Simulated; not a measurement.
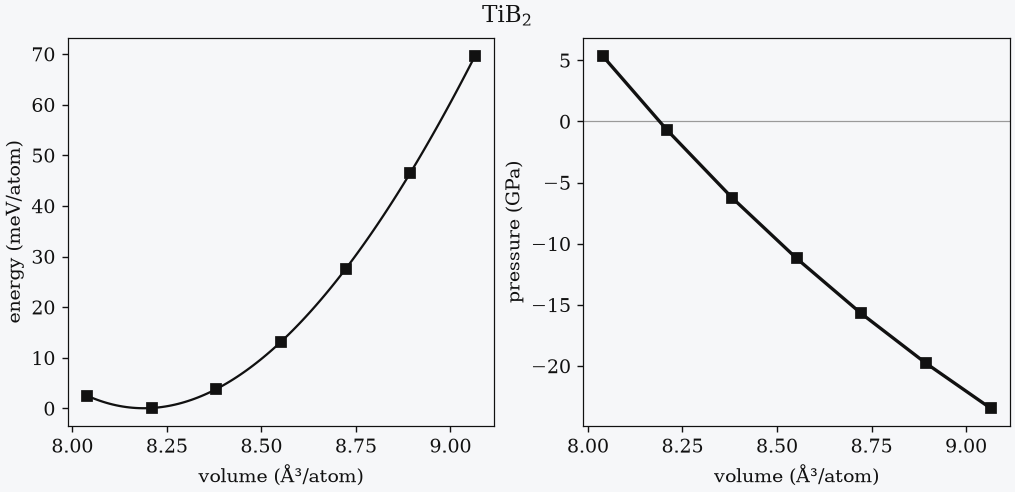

The plot gives the computed energy and pressure against volume for TiB₂, space group P6/mmm (No. 191).

Starting cell:
```
CELL_PARAMETERS angstrom
3.02920 0.00000 0.00000
-1.51460 2.62336 0.00000
0.00000 0.00000 3.22840
ATOMIC_POSITIONS crystal
Ti 0.00000 0.00000 0.00000
B 0.66667 0.33333 0.50000
B 0.33333 0.66667 0.50000
```

How it was computed, with an electronic-structure code: all-electron LAPW DFT, no spin polarisation; energies at scaled volumes of the given cell, shape and fractions fixed, counted from the fit's minimum, third-order Birch-Murnaghan fit. Level: LDA.

| setting | value |
| --- | --- |
| k mesh | 10×10×8 |
| occupations | Fermi–Dirac |
| smearing width | 0.05 eV |
| potentials | all electron LAPW, scalar relativistic |
| program settings | basis error eV/atom 0.002 |

What equilibrium volume and bulk modulus follow from the curve?

Answer. A third-order Birch–Murnaghan fit gives V0 = 8.19 Å³/atom, B0 = 281 GPa and B′ = 3.9.

How does the pressure vary with volume?

Answer. It falls from 5.37 GPa at volume 8.0386 Å³/atom to −23.46 GPa at 9.0648 Å³/atom, and changes sign near 8.19 Å³/atom.

Caveats: the atomic fractions, and in a volume scan the shape, are frozen while scaling, which makes layered, chain and framework solids too stiff.

The computed values:

| volume (Å³/atom) | energy (meV/atom) | pressure (GPa) |
| --- | --- | --- |
| 8.0386 | 2.48 | 5.37 |
| 8.2096 | 0.05 | −0.72 |
| 8.3807 | 3.81 | −6.23 |
| 8.5517 | 13.16 | −11.20 |
| 8.7227 | 27.57 | −15.71 |
| 8.8938 | 46.55 | −19.78 |
| 9.0648 | 69.66 | −23.46 |

Time and hardware: a run of the LDA equation of state behind this (3 atoms in its input) needed 24 s of wall time on 2 threads of Intel Xeon Platinum 8375C (Ice Lake). The host was shared, so the time is rough. The program was a development build.
